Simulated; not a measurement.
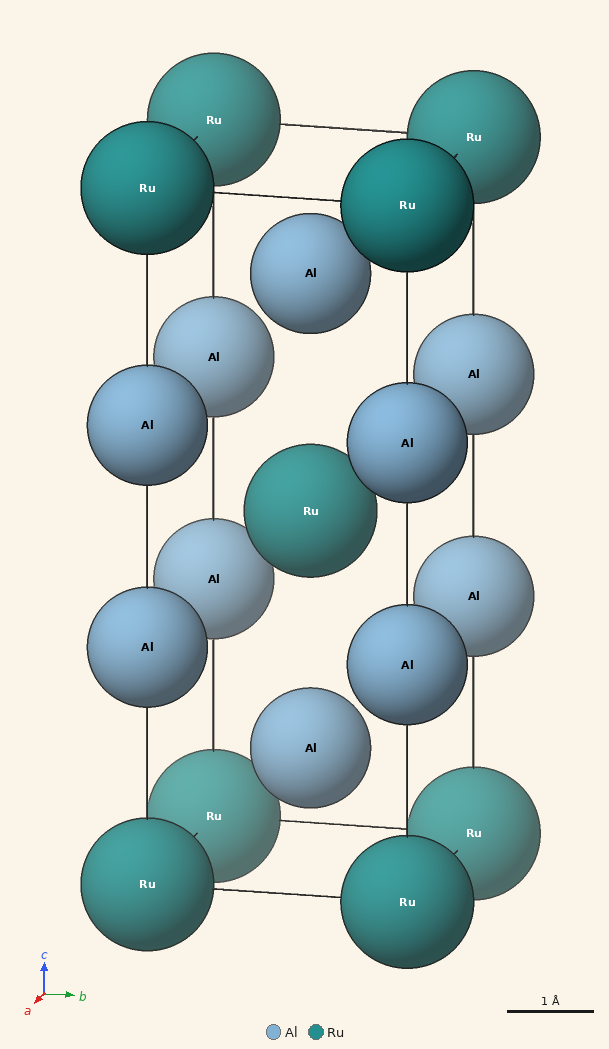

An orthographic spheres-only view of the structure, slightly off an axis. One conventional unit cell is framed, with atoms on its boundary repeated. Cell: a = 3.15 Å, b = 3.15 Å, c = 8.47 Å, α = 90.00°, β = 90.00°, γ = 90.00°.

It goes back to a structure listed in the Materials Project. Earlier steps of the study may have refined or changed the cell and positions. A calculation with the program used it as input.

> Notes on the structure:

The structure is one of Al₂Ru. It is body-centred tetragonal, space group I4/mmm (No. 139). The cell has 6 atoms, namely 4 Al, 2 Ru.

The numbers come from an electronic-structure code, DFT LDA, scalar-relativistic, plane waves, PAW, using 420 eV cutoff, k-points about 0.16 Å⁻¹ apart, Gaussian smearing of 0.1 eV, no spin polarisation.

> Classify it as metallic or gapped, with the value.

No gap: in this calculation bands cross the Fermi level.

> What charge does Bader's analysis assign to each element?

Al +1.32 e; Ru -2.64 e.

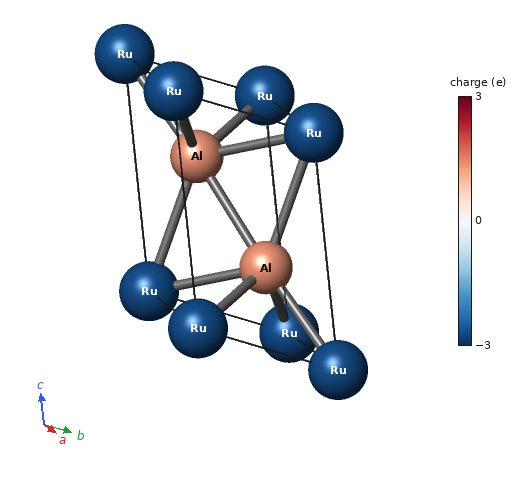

The atoms coloured by those charges. The run's cell of 3 atoms is drawn in a reduced setting, so axes and origin can differ from the first picture.

> Do the forces and the stress vanish for this geometry?

No. The largest force is 0.18 eV/Å, on Al. The pressure is -8.2 GPa, so the cell would contract.

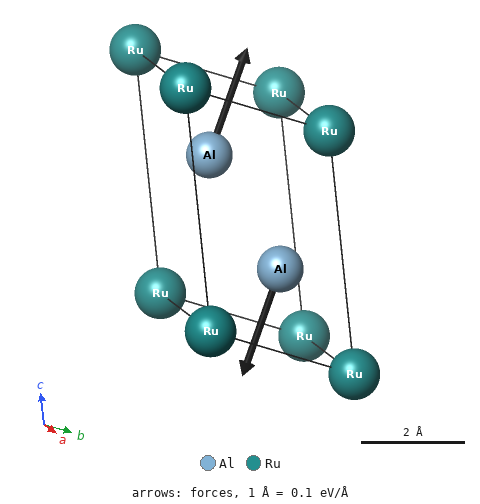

The forces as arrows. The run's cell of 3 atoms is drawn in a reduced setting, so axes and origin can differ from the first picture.

Run time: the LDA single point behind this (3 atoms in its input) took 72 s (wall time) on one thread of Arm Neoverse V2. Launch command: `dft run input.yaml --threads 1 --pin off --max-ram 2560MiB --backend cpu --events-out ev --progress --plain --runs-dir out`. The host was shared with other jobs. The program was a development build.
